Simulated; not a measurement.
```
La Te
1.0
     3.96216    0.00000    0.00000
     0.00000    3.96216    0.00000
     0.00000    0.00000    3.96216
La Te
1 1
Direct
  0.00000 0.00000 0.00000
  0.50000 0.50000 0.50000
```

Space group Pm-3m; a structure from a database of computed crystals, not necessarily the ambient phase.

Theory: Kohn-Sham DFT of a periodic cell, PBE, built-in PAW.

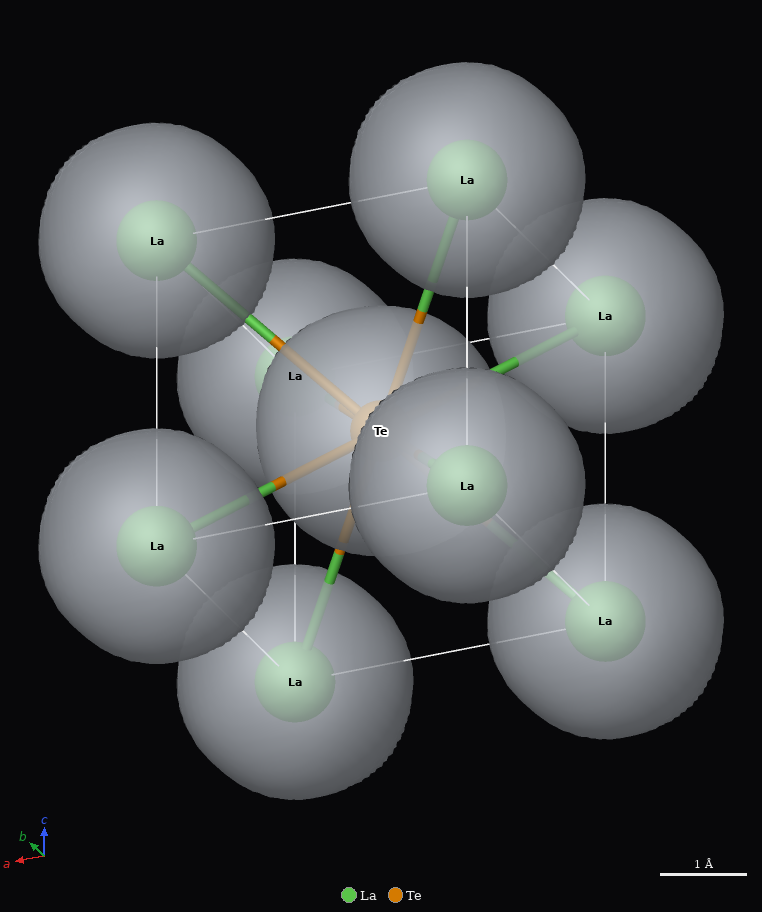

LaTe. Isosurface of the valence electron density at 0.2 e/Å³ (grey), seen at an oblique angle. Sticks mark near contacts.

In a PAW calculation such maps are meaningful between the atoms, not at the nuclei.

Question: What does this surface tell about the bonding?

Answer: At this value the density breaks into separate islands; it holds about 85 % of the electrons treated as valence (semicore included). It bridges none of the near contacts. It is pinched off along the shortest La–Te (3.43 Å) contacts. On the grid the lowest density along these lines, outside the cores, is 0.14 e/Å³ (La–Te, 3.43 Å).

Timing: the PBE single point behind this (2 atoms in its input) needed 1.6 s of wall time on 2 threads of Intel Xeon at 2.7 GHz, with a peak memory of 0.37 GiB. The host was shared, so the time is rough. The program was a development build.
